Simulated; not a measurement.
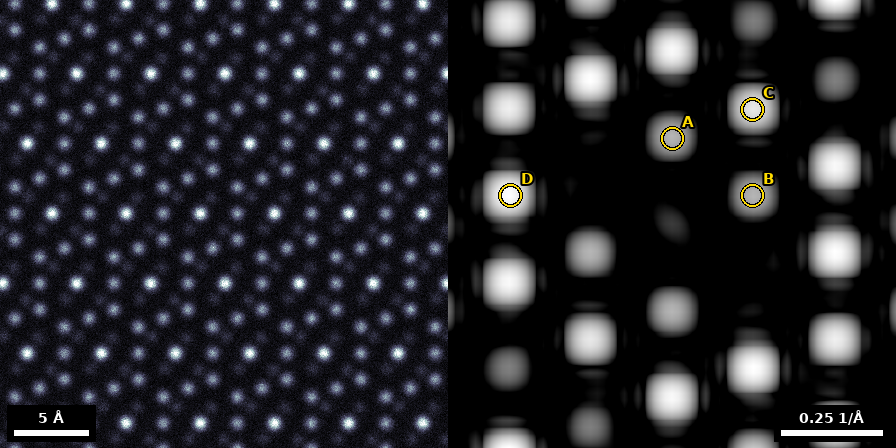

HAADF-like image of Co3O4 (Fd-3m, No. 227) along [110]. Simulated incoherent Z contrast: every atom adds Z^1.8 spread by a probe of 0.63 Å full width; channelling and multiple scattering are left out. The probe carries 15 % of its weight in a tail 2.5 times as wide. The display is stretched by a gamma of 0.8; percentages refer to the linear signal. Shot noise was added. Structure: the input geometry of a calculation.

The right panel is the modulus of the image's Fourier transform on a logarithmic scale.

a = 8.110 Å, b = 8.110 Å, c = 8.110 Å, α = 90.00°, β = 90.00°, γ = 90.00°

Index the marked spots and give their plane spacings (the zone axis points at the viewer; indices equivalent by symmetry, or all signs reversed, are as good).

Answer. A: (-1 1 1), d = 4.68 Å; B: (-1 1 -1), d = 4.68 Å; C: (-2 2 0), d = 2.87 Å; D: (1 -1 3), d = 2.45 Å. A and B enclose 71°, and every spot obeys the zone law hu + kv + lw = 0 for [110].

Run time: the run behind this (14 atoms in its input) took 11 s (wall time) on 2 threads of Arm Neoverse V1, with a peak memory of 0.53 GiB. The host was shared, so the time is rough. The program was a development build.
